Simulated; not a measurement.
# A series of single points on Al2O3

System: Al2O3 (Cmc2₁, 10 atoms in the cell).
Method: DFT r2SCAN, scalar-relativistic, plane waves, PAW, no spin polarisation.

The 8 runs differ only in the geometry, by a strain of the cell at fixed fractional positions. Against run 5, the strain is εxx = η and εyy = η. The structure derives from a Materials Project entry.

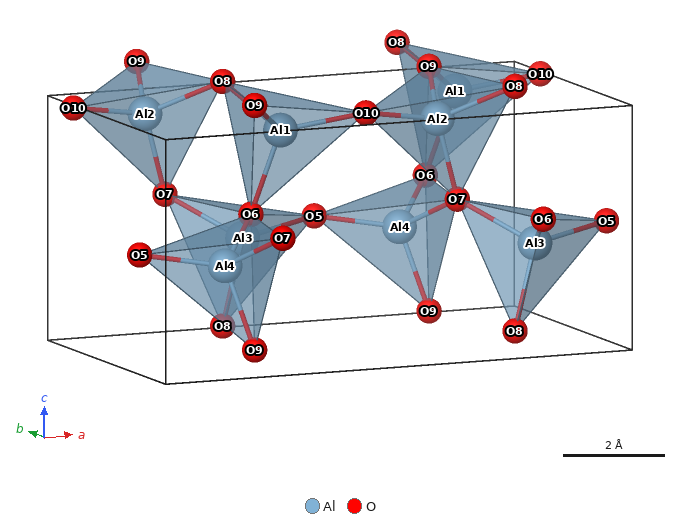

Figure 1. The structure of run 5 (polyhedral view of the cell 2 times as large as that of the calculation, set on its symmetry axes, seen slightly off an axis; polyhedra are completed across the faces of the cell; atoms are numbered from 1 in the order of the input). An atom can appear more than once, as a periodic image.

### Input of run 5
```yaml
crystal:
  lattice:
    - [5.0761014489, -2.8932527099, 0.0]
    - [5.0761014489, 2.8932527099, 0.0]
    - [0.0, 0.0, 4.9296434453]
  atoms:
    - { symbol: Al, position: [0.9925494338, 0.6712779167, 0.9317266321] }
    - { symbol: Al, position: [0.3287220833, 0.0074505662, 0.9317266321] }
    - { symbol: Al, position: [0.6712779167, 0.9925494338, 0.4317266321] }
    - { symbol: Al, position: [0.0074505662, 0.3287220833, 0.4317266321] }
    - { symbol: O, position: [0.7808976515, 0.2191023485, 0.489134502] }
    - { symbol: O, position: [0.8987415551, 0.6590555385, 0.5875761169] }
    - { symbol: O, position: [0.3409444615, 0.1012584449, 0.5875761169] }
    - { symbol: O, position: [0.6590555385, 0.8987415551, 0.0875761169] }
    - { symbol: O, position: [0.1012584449, 0.3409444615, 0.0875761169] }
    - { symbol: O, position: [0.2191023485, 0.7808976515, 0.989134502] }
basis:
  ecutwfc: 500
kpoints:
  mp_grid: { grid: [6, 6, 6] }
hamiltonian:
  xc: r2scan
scf:
  occupations: { method: gaussian, width: 0.05 }
output:
  forces: true
  stress: true
  eigenvalues: true
```

Command:
```bash
dft run input.yaml --threads 2 --pin off --max-ram 5120MiB --backend cpu --events-out ev --progress --plain --runs-dir out
```

Run 6 differs from it as follows:
```diff
-    - [5.0761014489, -2.8932527099, 0.0]
-    - [5.0761014489, 2.8932527099, 0.0]
+    - [5.1969610072, -2.9621396791, 0.0]
+    - [5.1969610072, 2.9621396791, 0.0]
```

### Results, with one run withheld

| run | strain parameter η (%) | free energy per atom, from the lowest run given (meV) | pressure (GPa) | gap on the mesh (eV) |
| --- | --- | --- | --- | --- |
| 1 | −14.2857 | 451.27 | 55.28 | 6.06 |
| 2 | −11.9048 | 226.63 | 36.37 | 5.87 |
| 3 | −9.5238 | 81.72 | 21.33 | 5.62 |
| 4 | −2.3810 | 0.00 | −7.37 | 4.59 |
| 5 | 0.0000 | 57.89 | −13.09 | 4.19 |
| 6 | 2.3810 | ? | ? | ? |
| 7 | 3.5714 | 198.82 | −19.24 | 3.56 |
| 8 | 4.7619 | 257.31 | −20.76 | 3.34 |

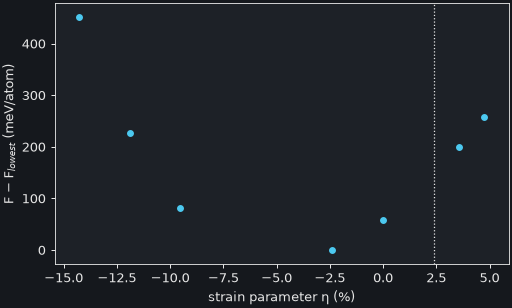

Figure 2. Free energy per atom of the runs given; the dotted line marks run 6.

What should run 6 give?

A cubic polynomial in the coordinate, fitted to the 7 runs given, misses them by at most 1.58 meV per atom. With x = η + 4.2517, it reads F = −23.073 + 4.4456 x + 3.9856 x² − 0.11571 x³ (meV per atom). At run 6 it gives 147.99 meV per atom, and the run itself gives 145.63. The fit has its minimum at η = −4.7965 %. The fit misses that run by 2.36 meV per atom. The gap on the mesh goes, without turning, from 6.06 eV in run 1 to 3.34 eV in run 8; run 6 has 3.77 eV. These are gaps of this functional on this mesh, which can miss the band edges; they aren't the measured gap.

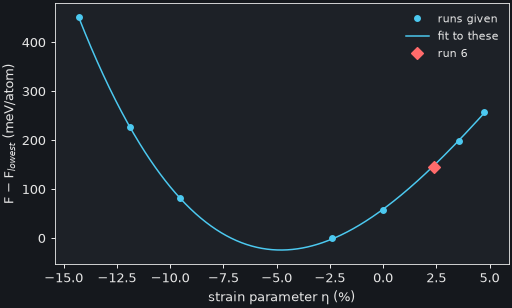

Figure 3. The fit and the withheld run.

### Output, shortened to warnings, some set-up lines, iterations and results (run 6)
```
Basis set: ecut = 500 eV, 3797 PW (Γ), exchange–correlation on 180×180×144 points (64 copies of the dense FFT grid, shifted against one another)
Symmetry: 4 space group operations
k-points: 52 of 216 (time reversal used)
Initial density: superposition of atomic densities (neutral atoms: chi_scale 0, normalization atom), corrected by the library's trained network
[...]
SCF iter   1: F=—  HF=-5587.756959 eV  |F-HF|=—  |Δ(HF+E_count)|=         —  Δρ=6.61e-3  dr2=7.68e-2  dr2_τ=4.52e-1  ethr=1.77e-3  ⟨swp⟩=6.5  Hψ=8877  notcnv=0  defer=37
SCF iter   2: F=—  HF=-5587.989004 eV  |F-HF|=—  |Δ(HF+E_count)|=   2.32e-1  Δρ=4.26e-3  dr2=1.52e-2  dr2_τ=2.53e-3  ethr=1.60e-4  ⟨swp⟩=3.0  Hψ=4160  notcnv=0  defer=152
SCF iter   3: F=—  HF=-5587.987704 eV  |F-HF|=—  |Δ(HF+E_count)|=   1.30e-3  Δρ=1.51e-3  dr2=3.47e-3  dr2_τ=3.04e-4  ethr=3.17e-5  ⟨swp⟩=2.2  Hψ=2278  notcnv=0  defer=100
SCF iter   4: F=—  HF=-5587.987230 eV  |F-HF|=—  |Δ(HF+E_count)|=   4.74e-4  Δρ=5.78e-4  dr2=3.95e-4  dr2_τ=7.58e-5  ethr=7.23e-6  ⟨swp⟩=2.1  Hψ=2527  notcnv=0  defer=100
SCF iter   5: F=—  HF=-5587.987182 eV  |F-HF|=—  |Δ(HF+E_count)|=   4.81e-5  Δρ=1.48e-4  dr2=3.65e-5  dr2_τ=2.59e-6  ethr=8.23e-7  ⟨swp⟩=2.2  Hψ=2677  notcnv=0  defer=100
SCF iter   6: F=—  HF=-5587.987163 eV  |F-HF|=—  |Δ(HF+E_count)|=   1.92e-5  Δρ=5.78e-5  dr2=6.11e-6  dr2_τ=2.56e-7  ethr=7.60e-8  ⟨swp⟩=2.0  Hψ=2541  notcnv=0  defer=100
SCF iter   7: F=—  HF=-5587.987164 eV  |F-HF|=—  |Δ(HF+E_count)|=   9.78e-7  Δρ=1.21e-5  dr2=2.79e-7  dr2_τ=8.80e-9  ethr=1.27e-8  ⟨swp⟩=2.3  Hψ=2693  notcnv=0  defer=100
SCF iter   8: F=-5587.987164 eV  HF=-5587.987164 eV  |F-HF|=3.97e-9  |Δ(HF+E_count)|=   9.73e-8  Δρ=3.95e-6  dr2=2.64e-8  dr2_τ=5.91e-10  ethr=2.08e-10  ⟨swp⟩=10.7  Hψ=7678  …
SCF 1 converged in 8 iterations: F = -5587.987164 eV  dr2 = 2.64e-8
SCF converged after 8 iterations
Free energy (F): -5587.987164 eV
Harris-Foulkes:  -5587.987164 eV  (|F-HF|=3.97e-9)
Internal energy: -5587.987164 eV  (E = F + TS)
E sigma→0 (E₀):  -5587.987164 eV
Fermi energy:    3.353610 eV
--- Per-component energies (eV) ---
  E_band       = -248.685697
  E_kinetic    = 1153.665369
  E_local      = -3087.954235  (includes V_loc(G=0)·N_el)
  E_nonlocal   = 316.608299
  E_hartree    = 1159.389561
  E_xc         = -587.700320
  E_vxc        = -762.668653  (∫ρ·V_xc dr)
  E_paw        = -2852.687850  (= ΣΔE_a)
  E_vpaw       = -236.018348  (= ΣTr[D̂ρ^β])
  E_aug_tail   = 0.006211  (compensation charges beyond the density's cutoff)
  E_vtau       = 48.888904  (kinetic-family band-sum trace: ∫τ·v_τ [+ j·A + Jᵃ·Aᵃ] dr)
  E_ewald      = -1688.882120
  E_core_change = -0.432078  (= ΣΔE_core)
  E_smearing   = -0.000000  (= −TS)
  E_closure    = -0.000000  (closes the sum)
  Σ components = -5587.987164   (vs F -5587.987164, Δ=0.00e0)
--- Forces (eV/Å), atoms counted from 1 ---
  atom   1  Al     1.15351407    -0.21171399     0.68105271
  atom   2  Al    -1.15351407    -0.21171399     0.68105271
  atom   3  Al     1.15351407     0.21171399     0.68105271
  atom   4  Al    -1.15351407     0.21171399     0.68105271
  atom   5  O      0.00000000    -0.98134331    -0.56103187
  atom   6  O     -0.31372102     0.06721436    -0.40053216
  atom   7  O      0.31372102     0.06721436    -0.40053216
  atom   8  O     -0.31372102    -0.06721436    -0.40053216
  atom   9  O      0.31372102    -0.06721436    -0.40053216
  atom  10  O     -0.00000000     0.98134331    -0.56103187
  max |Σ_I F_I| component: 1.85e-5 eV/Å
--- Stress (GPa, compression-positive) ---
      -27.981018       0.000000       0.000000
        0.000000     -17.694741       0.000000
        0.000000       0.000000      -6.742583
  P = ⅓ Tr σ = -17.4728 GPa (-174.728 kbar)
```

Time and hardware: 8 timed runs behind this (r2SCAN single point; inputs of 10 atoms) needed 20 to 25 s of wall time each (median 24 s), on 2 threads of Arm Neoverse V1. The hosts were shared with other jobs. The program was a development build.
